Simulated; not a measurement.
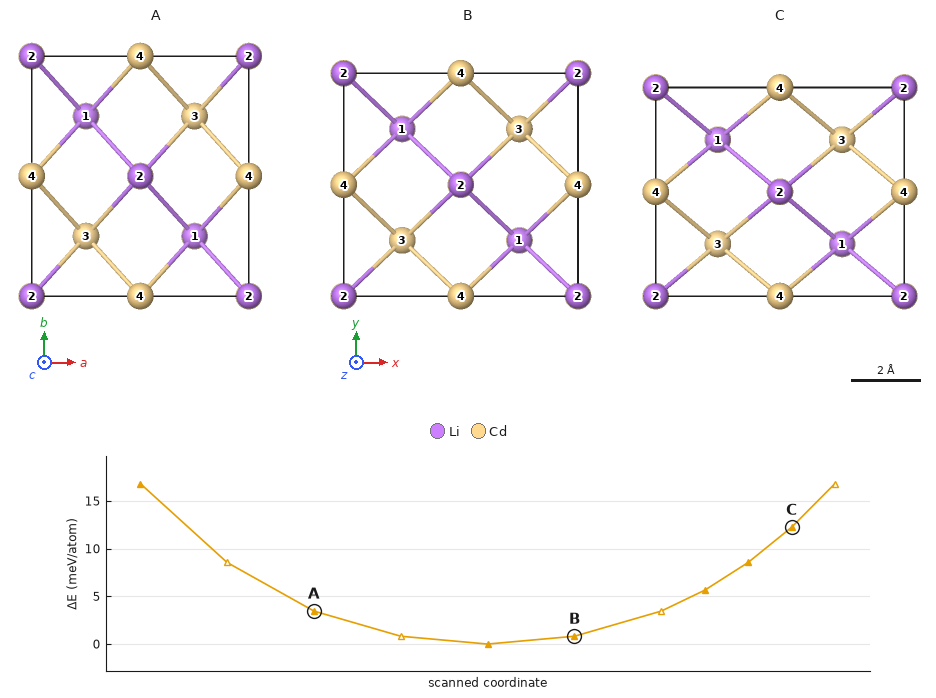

A scan of a crystal of LiCd (Fd-3m) along one coordinate. x, y and z are the Cartesian axes of the input. Hollow markers are points alike by symmetry, not computed again. The picture is a ball-and-stick view of the conventional cell (4 times the calculation's cell), seen along the c axis. Lengths and directions refer to the drawn axes.

The calculation used an electronic-structure code, DFT r2SCAN, scalar-relativistic, plane waves, PAW. Settings: plane-wave cutoff 500 eV; k-point mesh 12 × 12 × 12; occupations gaussian; smearing width 0.15 eV; no spin polarisation. Energies (free energies at the smearing named) are counted from the relaxed crystal.

### Which coordinate changes from frame to frame?

The cell is strained along x and oppositely along y, with the atoms kept at their fractional coordinates. In the frames the strain is −0.05 (A), 0.025 (B), 0.0875 (C). The lowest computed point lies at the strain 0.00 (0.0 meV/atom). At the ends of the scan the energy is 16.8 meV/atom (−0.10) and 16.8 meV/atom (0.10). The distortion takes the space group from Fd-3m to Fddd. At the strain −0.10 the cell of the drawing goes a 6.671 → 6.004 Å, b 6.671 → 7.339 Å.

Timing: 7 of the runs behind this (r2SCAN single point; inputs of 4 atoms) took 14 to 58 s of wall time each (median 53 s), on one thread of Arm Neoverse V2. Launch command: `dft run input.yaml --threads 1 --pin off --max-ram 2560MiB --backend cpu --events-out ev --progress --plain --runs-dir out`. The hosts were shared, and the program was a development build.
